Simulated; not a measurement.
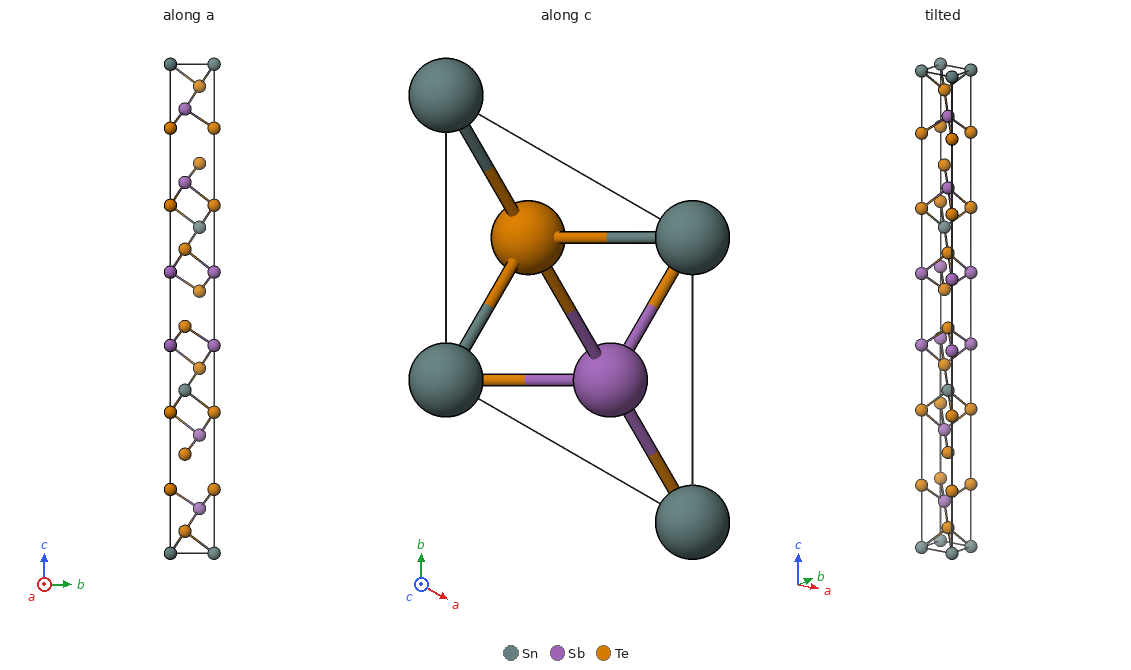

The crystal in a ball-and-stick representation, seen along the a axis, along the c axis and slightly off an axis. Thin lines show the conventional unit cell, with boundary atoms drawn in all their periodic places.

Read off the composition.

SnSb₂Te₄. The cell holds 3 Sn, 6 Sb, 12 Te, counting shared atoms by their share.

Which of the Bravais lattices applies?

Rhombohedral (trigonal R) lattice; the crystal system is trigonal.

How do the bonded atoms link up through the crystal?

The contacts within bonding distance build SnSb2Te4 layers parallel to (001).

The model was built from a structure as deposited in the Crystallography Open Database. Earlier steps of the study may have refined or changed the cell and positions. The program was used for an electronic-structure calculation on it.

Run time: the LDA single point behind this (7 atoms in its input) took 6.1 min (wall time) on 2 threads of Arm Neoverse V2, with a peak memory of 4.8 GiB. The host was shared, so the time is rough. The program was a development build.
